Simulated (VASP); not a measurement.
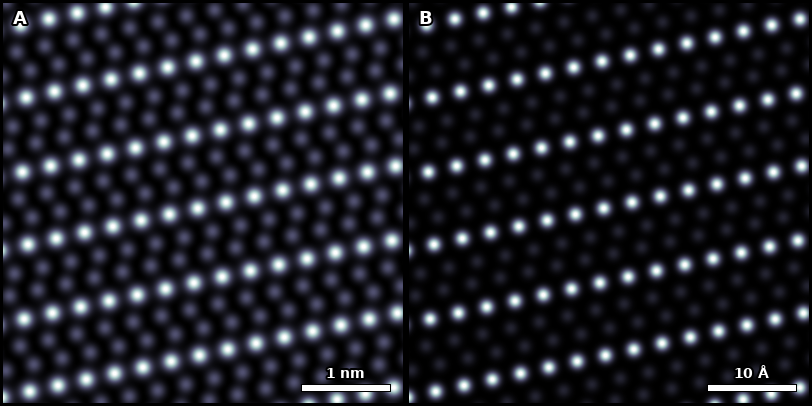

Two simulated images of the same area of SrMg$_{2}$ (P6_3/mmc, No. 194) along [100], with a probe of 1.30 Å. One is incoherent Z contrast (Z^1.6 per atom), the other the projected potential of neutral atoms blurred by the probe (iDPC-like, thin sample). Brightness is counted from the darkest point of the image. Structure: coordinates from a relaxation with VASP Kohn-Sham DFT of a periodic cell, RPBE, VASP PAW PBE potentials, recommended (VASP 6.6.1).

Which panel is which, and how can one tell?

Answer. B is the Z-contrast image and A the potential image. The columns of 1 Mg per repeat reach about 16 % of the brightest peak (1 Sr) in B but about 36 % in A, mainly since the potential grows much more slowly with atomic number.

The RPBE cell relaxation behind this (6 atoms in its input) took 7.5 min of wall time on one MPI rank of Intel Xeon Platinum 8488C (Sapphire Rapids). Launch command: `mpirun -np 1 vasp_std > vasp.out`. The host was shared with other jobs.
